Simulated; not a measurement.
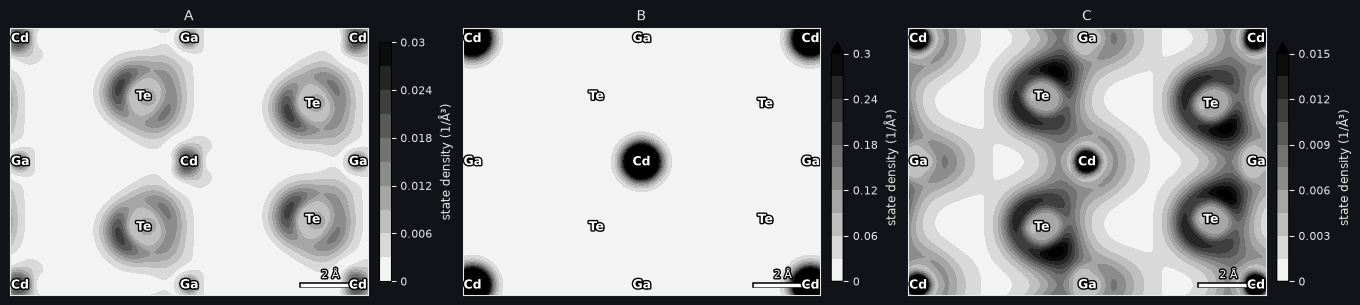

CdGa2Te4: densities of the states in three energy windows, on the (11̄0) plane of the conventional cell.

Space group I-4; not relaxed (largest force 0.7 eV/Å); the calculation finds a residual pressure of about 4 GPa at this fixed cell. Spin-orbit coupling, left out here, splits and shifts the levels of such heavy elements, by tenths of an eV up to several eV.

Theory: DFT PBE, scalar-relativistic, plane waves, PAW.

In a PAW calculation such maps are meaningful between the atoms, not at the nuclei.

```
CELL_PARAMETERS angstrom
0.00000 -6.09300 0.00000
6.09300 0.00000 0.00000
0.00000 0.00000 11.81000
ATOMIC_POSITIONS crystal
Cd 0.00000 0.00000 0.00000
Cd 0.50000 0.50000 0.50000
Ga 0.50000 0.00000 0.25000
Ga 0.00000 0.50000 0.75000
Ga 0.50000 0.50000 0.00000
Ga 0.00000 0.00000 0.50000
Te 0.74000 0.27000 0.13500
Te 0.24000 0.77000 0.63500
Te 0.77000 0.76000 0.36500
Te 0.27000 0.26000 0.86500
Te 0.26000 0.73000 0.13500
Te 0.76000 0.23000 0.63500
Te 0.23000 0.24000 0.36500
Te 0.73000 0.74000 0.86500
```

> Match the panels to the energy ranges (zero at the valence-band maximum): −8.32 to −8.06 eV, −4.6 to −2.3 eV and −0.6 to 0.0 eV.

Panel A: −0.6 to 0.0 eV, the top of the valence band, mainly Te 5p (95 %).
Panel B: −8.32 to −8.06 eV, a separate group of bands, mainly Cd 4d (95 %).
Panel C: −4.6 to −2.3 eV, the middle third of the upper valence band, mainly Te 5p (65 %) and Ga 4p (20 %).
The characters are Löwdin shares on a minimal set of atomic orbitals.

The run took 77 s on 2 threads of Arm Neoverse N1, with other jobs on the host, peak memory 0.81 GiB.
